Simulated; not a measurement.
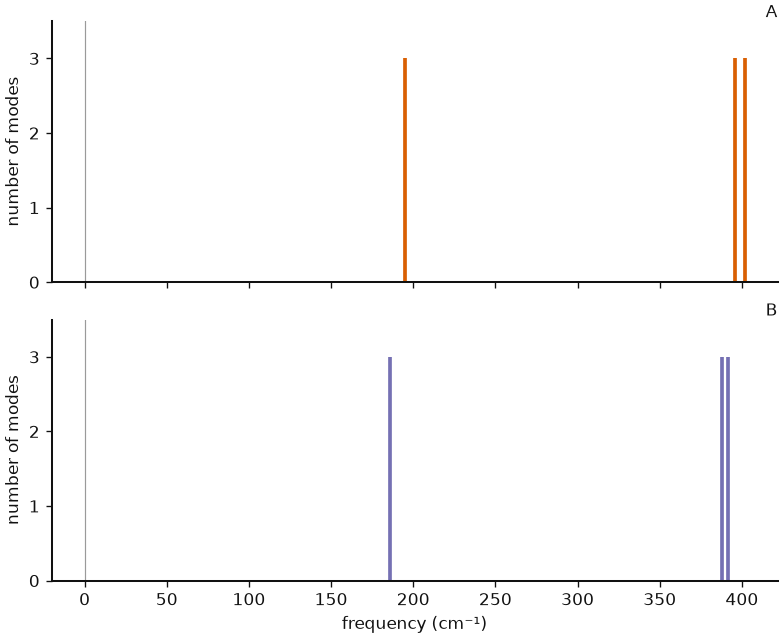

The figure compares two calculations of the zone-centre optical phonon frequencies (the three acoustic modes are left out). The first is for Li₃Au, space group Fm-3m (No. 225).

Cell as given: a = 4.314 Å, b = 4.314 Å, c = 4.314 Å, α = 60.00°, β = 60.00°, γ = 60.00°; 4 atoms.

Method: harmonic phonon frequencies at the zone centre with atoms at rest in the given cell, without the long-range term of polar modes, the three translations left out, imaginary frequencies are negative; plane waves with PAW datasets, Γ-centred k mesh. Level: LDA, no spin polarisation.

wave cutoff 420 eV; k mesh 12×12×12; occupations Fermi–Dirac; smearing width 0.15 eV; pressure 0 GPa; phonon method linear response.

In the second, the cell is compressed by 2.0 % in volume, to 13.91 Å³/atom.

> Which of A and B is the second calculation, and what did the change do?

A. The highest mode rises from 391.8 to 401.7 cm⁻¹ (+2.5 %) and the lowest optical mode rises from 186.0 to 195.1 cm⁻¹ (+4.9 %). The shift of the highest mode amounts to a Grüneisen parameter of 1.24.

For both, limits of the calculation: metal sensitive to the k mesh.

Time and hardware: of two timed runs behind this (LDA phonon), the shorter took 57 s of wall time and the longer 58 s, on one thread of Arm Neoverse V1. Launch command: `dft run input.yaml --threads 1 --pin off --max-ram 3072MiB --backend cpu --events-out ev --progress --plain --runs-dir out`. The hosts were shared, so the times are rough. The program was a development build.
